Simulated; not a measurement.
System: Ga, space group Cmcm (No. 63).

Starting cell:
```
CELL_PARAMETERS angstrom
1.36856 -3.97248 0.00000
1.36856 3.97248 0.00000
0.00000 0.00000 3.30573
ATOMIC_POSITIONS crystal
Ga 0.86628 0.13372 0.25000
Ga 0.13372 0.86628 0.75000
```

One of the inputs:
```
crystal:
  lattice:
    - [1.3685615647, -3.9724823776, 0.0]
    - [1.3685615647, 3.9724823776, 0.0]
    - [0.0, 0.0, 3.3057330477]
  atoms:
    - { symbol: Ga, position: [0.8662816437, 0.1337183563, 0.25] }
    - { symbol: Ga, position: [0.1337183563, 0.8662816437, 0.75] }
basis:
  ecutwfc: 420
kpoints:
  mp_grid: { grid: [16, 16, 14] }
hamiltonian:
  xc: pbesol
scf:
  occupations: { method: fermi_dirac, width: 0.15 }
output:
  eigenvalues: true
phonons:
  method: dfpt
  eigenvectors: true
```

Launched with:
```bash
dft run input.yaml --threads 1 --pin off --max-ram 3072MiB --backend cpu --events-out ev --progress --plain --runs-dir out
```

How it was computed, with an electronic-structure code: mode Grüneisen parameters, minus d ln(frequency) over d ln(volume), from cells at 0.98 and 1.02 times the rest volume with shape and atoms relaxed, modes matched by rank; plane waves with PAW datasets, Γ-centred k mesh. Level: PBEsol, no spin polarisation.

wave cutoff 420 eV; k mesh 16×16×14; occupations Fermi–Dirac; smearing width 0.15 eV; phonon method linear response; q mesh 1×1×1.

What does the calculation give for the mode Grüneisen parameters against frequency?

They run from 1.91 to 2.26; none is negative, so every mode shown stiffens under compression.

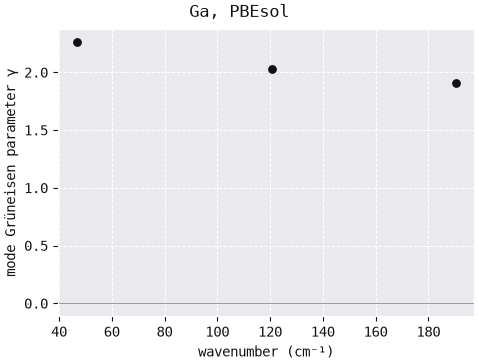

Note: metal sensitive to the k mesh.

Wall-clock times: PBEsol fixed-volume relaxation (2 runs, 2 atoms), 64 to 67 s each; PBEsol cell relaxation (2 atoms), 80 s; PBEsol phonon run (3 runs), 2 to 2.2 min each. They ran on one thread of Arm Neoverse V2. This isn't a like-for-like benchmark. The hosts were shared, and the program was a development build.
